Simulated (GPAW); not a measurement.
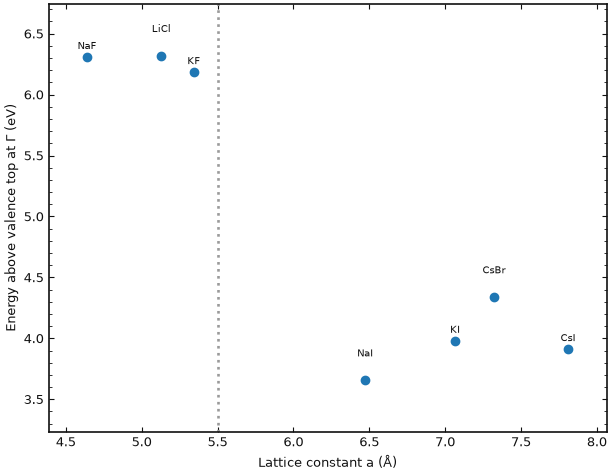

Lowest conduction level at Γ, counted from the valence-band top at Γ, for eight rocksalt crystals against the lattice constant, each in its database cell. All by GPAW with PBE, without spin-orbit coupling, no moments; potentials: GPAW PAW data sets (gpaw-data 1.2.1).

| compound | a (Å) | k mesh | Γ (eV) |
| --- | --- | --- | --- |
| NaF | 4.640 | 10×10×10 | 6.31 |
| LiCl | 5.130 | 9×9×9 | 6.32 |
| KF | 5.344 | 7×7×7 | 6.18 |
| NaI | 6.473 | 7×7×7 | 3.66 |
| KI | 7.066 | 5×5×5 | 3.98 |
| CsBr | 7.322 | 6×6×6 | 4.34 |
| CsI | 7.810 | 6×6×6 | 3.91 |

LiBr (a = 5.501 Å, dotted line) is left out. Estimate its value at Γ.

A straight line through the other values at Γ gives 5.64 eV. The run gives 4.94 eV at Γ, so the line misses by 0.71 eV: a straight line in the lattice constant doesn't capture this level.

Does the value at Γ follow the lattice constant?

Loosely: it tends to fall by about 0.9 eV per Å (correlation −0.87). More than one element changes from compound to compound, so size isn't the only cause. The lowest value is 3.66 eV (NaI) and the highest 6.32 eV (LiCl).

LDA, GGA and most meta-GGA functionals understate gaps. Spin-orbit coupling is left out, which matters for Cs, I and Br. The usual form of CsBr is CsCl-type. The usual form of CsI is CsCl-type. The cells aren't all at rest for this functional, so they lie at different pressures.

Wall-clock times with 2 atoms in the input: PBE single point (7 runs), 3.5 to 18 s each; PBE band structure, 29 s. They ran on one thread of various Arm Neoverse and Intel Xeon processors. This isn't a like-for-like benchmark. The hosts were shared with other jobs, which can slow a run.
